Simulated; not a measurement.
```
Si Se
1.0
     3.44296    0.08831   -4.72602
     4.83319    0.12397    3.51991
     4.01501   -4.69160   -0.60305
Si Se
2 4
Direct
  0.24963 0.99976 0.99973
  0.75037 0.00024 0.00027
  0.62395 0.91444 0.74092
  0.11314 0.33416 0.76232
  0.37605 0.08556 0.25908
  0.88686 0.66584 0.23768
```

Space group P-1; a cell that goes back to a database of computed crystals (as listed there, or changed since), not necessarily the ambient phase; started from the database structure prototype, which need not be the ambient phase; changed on purpose from its base cell (shear xy strain +5.1%).

Level of theory: DFT, HSE06, plane waves, PAW.

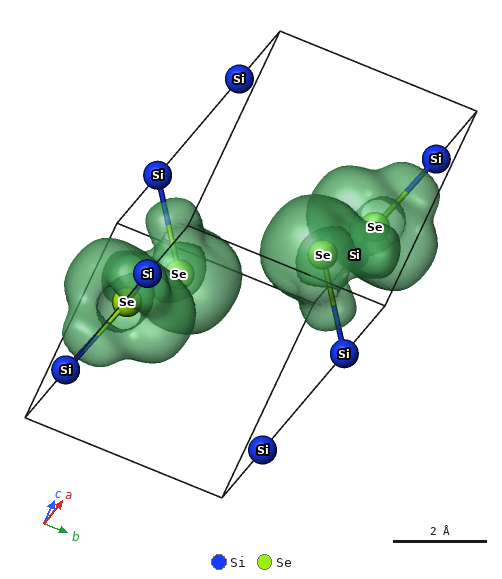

SiSe2. Isosurface of the ELF at 0.7 (green), seen at an oblique angle. Core shells and regions of very low density are left out. Sticks mark near contacts.

Question: What do the ELF domains correspond to?

Answer: The ELF exceeds this value in four regions on Se in which the atom's valence shell and bonds are merged, counted in one cell of 6 atoms. Any copies at cell faces, edges or corners count once. Profiles from the grid: Si–Se (2.28 Å): the ELF peaks at about 0.90 between the atoms: a covalent bond.

Question: Metal or insulator at this level of theory?

Answer: It is gapped, with a Kohn–Sham gap of 2.6 eV at the computed k-points (the band edges may lie off the mesh, which would make the gap smaller).

Time and hardware: the HSE06 single point behind this (6 atoms in its input) took 2.9 min (wall time) on 4 threads of Intel Xeon 6975P-C (Granite Rapids), with a peak memory of 4 GiB. Command: `dft run input.yaml --threads 4 --pin off --max-ram 4608MiB --backend cpu --events-out ev --progress --plain --runs-dir out`. The host was shared, so the time is rough. The program was a development build.
